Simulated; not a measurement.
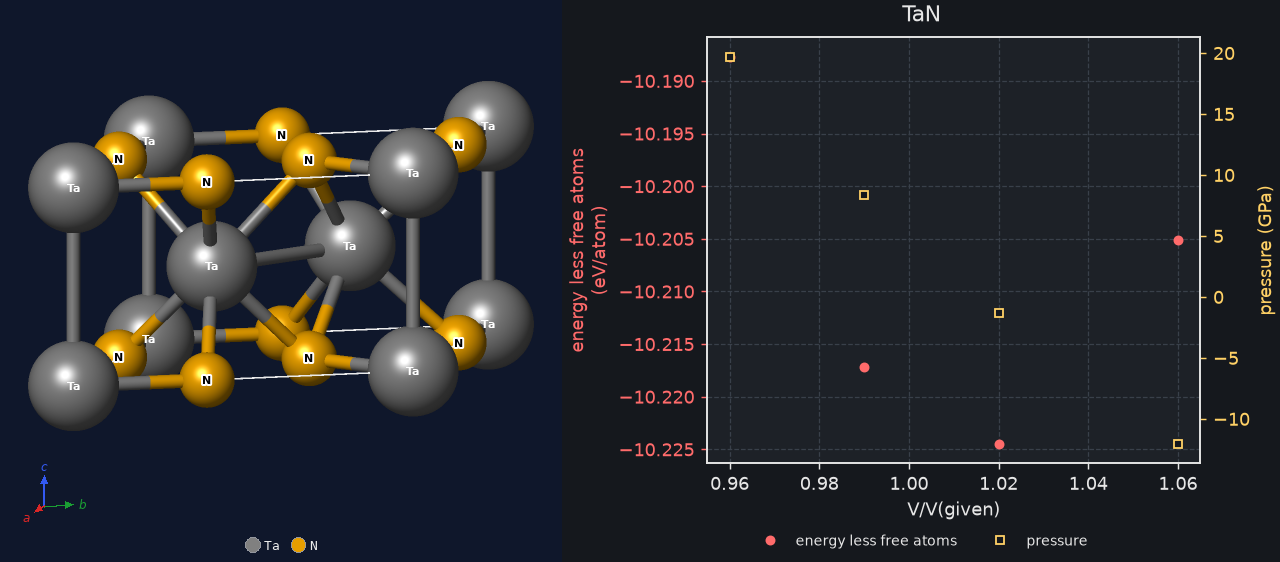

Computed with an electronic-structure code: periodic Kohn-Sham DFT of a crystal at fixed atoms, scaled to the stated factor times the given cell; pressure positive in compression, energy less spherical unpolarised free atoms. Level: PBE.

- method: all-electron LAPW
- relativity: scalar
- k mesh: 6×6×9
- occupations: Fermi–Dirac
- smearing width: 0.01 eV
- basis error target: 1 (meV/atom)
- nucleus: Gaussian

Cell as given: a = 5.196 Å, b = 5.196 Å, c = 2.911 Å, α = 90.00°, β = 90.00°, γ = 120.00°; 6 atoms.

Energy less free atoms and pressure against V/V(given) for TaN, space group P-62m (No. 189). The conventional cell is drawn beside the plot.

V(given) is 11.34 Å³/atom.

The energy less free atoms is −10.1877 eV/atom at V/V(given) 0.96 and −10.2051 eV/atom at 1.06; the lowest computed point is at V/V(given) 1.02 (−10.2245 eV/atom). The pressure falls from 19.7 GPa at V/V(given) 0.96 to −12.1 GPa at 1.06, and changes sign near 1.02.

Caveats: no spin-orbit coupling on heavy atoms; the atomic fractions, and in a volume scan the shape, are frozen while scaling, which makes layered, chain and framework solids too stiff.

Cost: 4 timed runs behind this (inputs of 6 atoms) needed 89 s to 1.9 min of wall time each, on 2 threads of Intel Xeon 6975P-C (Granite Rapids). Launch command: `dft run input.yaml --threads 2 --pin off --max-ram 6144MiB --backend cpu --events-out ev --progress --plain --runs-dir out`. The hosts were shared, so the times are rough. The program was a development build.
